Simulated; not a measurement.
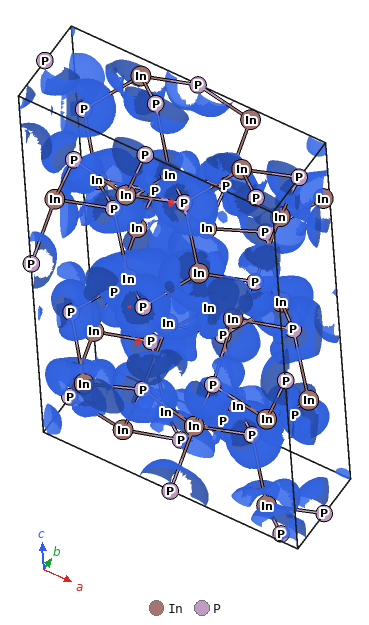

Figure. A phosphorus vacancy in InP (48-site supercell, charge +2 at the neutral defect's positions). Change of density from the neutral defect, for each electron removed, positive where density is lost: blue surfaces at +0.0015 and red ones at −0.0015 1/Å³, in the supercell (defect at the centre) seen slightly off an axis (the regions close to the nuclei are left out). Cores are masked to 0.9 Å (In) and 0.8 Å (P).

Host space group P6_3mc; k mesh 1×1×1 (Γ alone, too coarse to place levels well against the band edges), Gaussian smearing of 0.05 eV; spin-polarised; the charge is compensated by a uniform background, with no correction for the cell's size. The host cell comes from a database of computed structures, not from a measurement. The defect started at one place with small seeded moments; other sites and spin states weren't tried.

Level of theory: DFT PBE, scalar-relativistic, plane waves, PAW.

The plotted fields are those of the smooth pseudo-waves, so they aren't physical inside the PAW spheres.

Does the defect hold the charge?

The map is the change of the whole density, so it holds the host's screening as well as the carrier: under 10 % of it stands above the even share that like atoms far from the site hold, and about 10 % lies on the four atoms within 2.5 Å of the site, out of 47. Shares are sums over atomic cells sized by the Bader volumes. Neither charge state keeps a moment in this calculation. The neutral cell has no gap at its Fermi level: its highest electrons sit in a partly filled band, so moments needn't be whole; PBE's narrow gaps, its spreading of carriers and the small cell can add to this.

Timing: 4 timed runs behind this (inputs of 47 to 48 atoms) took 6 to 96 s of wall time each, on 8 threads of Arm Neoverse V1. Launch command: `dft run input.yaml --threads 8 --pin off --max-ram 16384MiB --backend cpu --events-out ev --progress --plain --runs-dir out`. The machines were shared, and the program was a development build.
